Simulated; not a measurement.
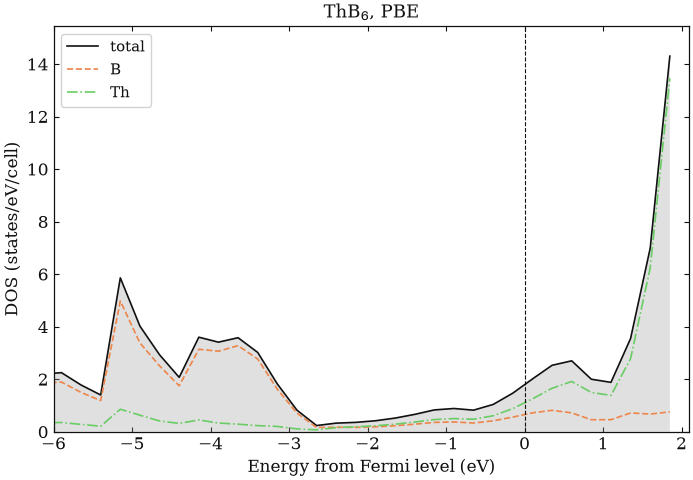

Describe the figure.

Density of states of ThB6, space group Pm-3m, 7 atoms in the cell. Method: DFT with PBE, PAW plane waves, no spin polarisation, 8×8×8 k mesh, 420 eV cutoff, Fermi-Dirac smearing of 0.019 eV. Energies are counted from the Fermi level. The partial curves are projected on Löwdin-orthogonalised atomic shells.

It is a metal. The density of states at the Fermi level is about 1.7 per eV and cell (mean within 0.25 eV), or 0.25 per atom. By projected weight, the states within 0.3 eV of the Fermi level are Th (65 %) and B (35 %).

The atoms aren't at rest in this cell (largest force 2.8 eV/Å), so the relaxed material can differ. The cell is at 6 GPa in this functional. Spin-orbit coupling is left out, which matters for Th.

Time and hardware: the run behind this (7 atoms in its input) took 44 s (wall time) on one thread (processor not recorded). The program was a development build.
